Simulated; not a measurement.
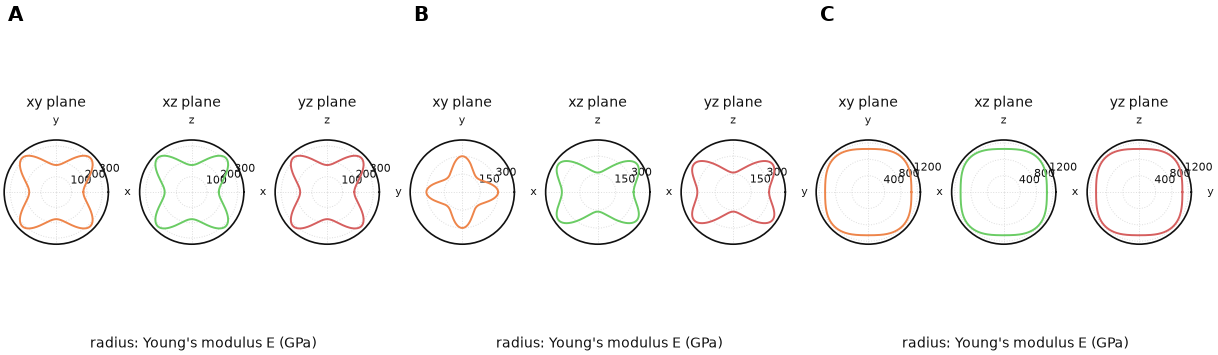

Each panel shows the Young's modulus as a function of direction in the xy, xz and yz planes for one of these solids: AlGaN₂, P-4m2 (No. 115), 10.6 Å³/atom, ions relaxed; AlN, F-43m (No. 216), 10.4 Å³/atom, ions relaxed; C, Fd-3m (No. 227), 5.6 Å³/atom, ions relaxed.

How it was computed, with an electronic-structure code: elastic stress-strain coefficients at zero temperature from small strains of the given cell, Voigt order xx yy zz yz xz xy, Cartesian axes of the cell vectors; plane waves with PAW datasets, Γ-centred k mesh. Level: PBE, no spin polarisation.

### Match the panels to the solids.

A is AlN (E along x, y, z: 177, 177, 177 GPa); B is AlGaN₂ (E along x, y, z: 299, 299, 163 GPa); C is C (E along x, y, z: 1050, 1050, 1050 GPa).

Time and hardware: 3 timed runs behind this (PBE elastic-constant) needed 5.5 s to 5.6 min of wall time each, on one thread of various AMD EPYC and Intel Xeon processors. Shared hosts; development build.
